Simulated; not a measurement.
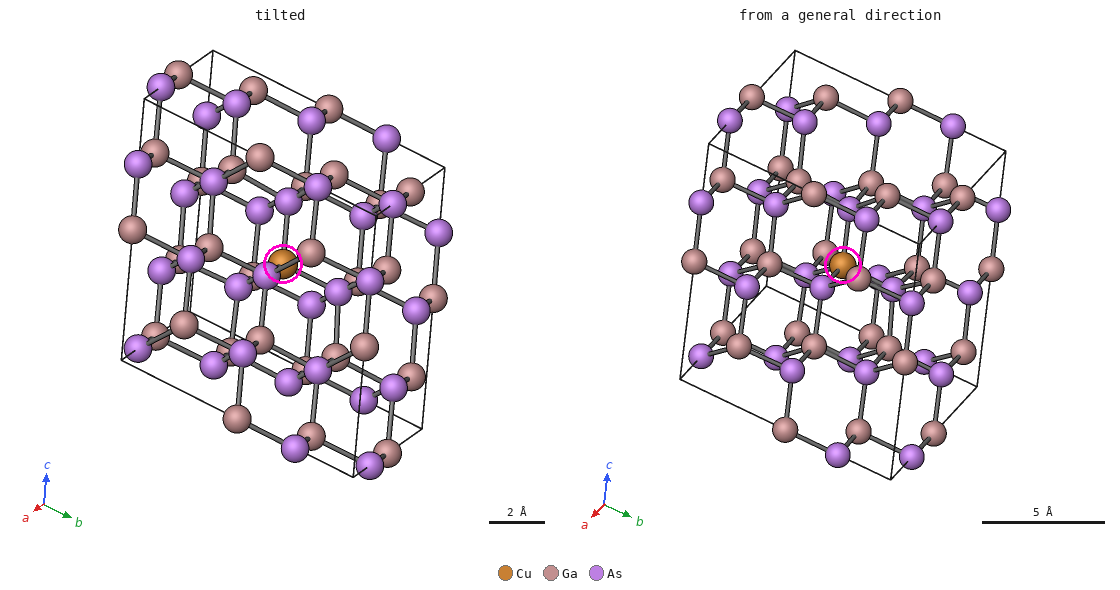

Ball-and-stick drawing of the structure, looking slightly off an axis and from a general direction. The box is the supercell; atoms on or close to its faces, edges and corners are drawn wherever they repeat. The host is GaAs, in a cell of 32 sites, and the cell carries a charge of -1. A ring marks the defect's site.

Question: Spot the defect.

Answer: Copper on a gallium site (a substitutional impurity). It is bonded to four As in a tetrahedral arrangement at about 2.3 Å.

Level of theory and settings: unnamed code, DFT PBEsol, scalar-relativistic, plane waves, PAW, wavefunction cutoff 420 eV, k-point mesh 3×3×3, Gaussian smearing of 0.02 eV, collinear spins.

Question: Is a magnetic moment found?

Answer: No net moment in this solution.

The atoms were relaxed in the host's cell with DFT PBEsol, scalar-relativistic, plane waves, PAW.

Timing: the PBEsol relaxation behind this (32 atoms in its input) needed 4.7 min (wall time) on 4 threads of AMD EPYC 9R45 (Zen 5), with a peak memory of 6.2 GiB. The machine was shared with other jobs. The program was a development build.
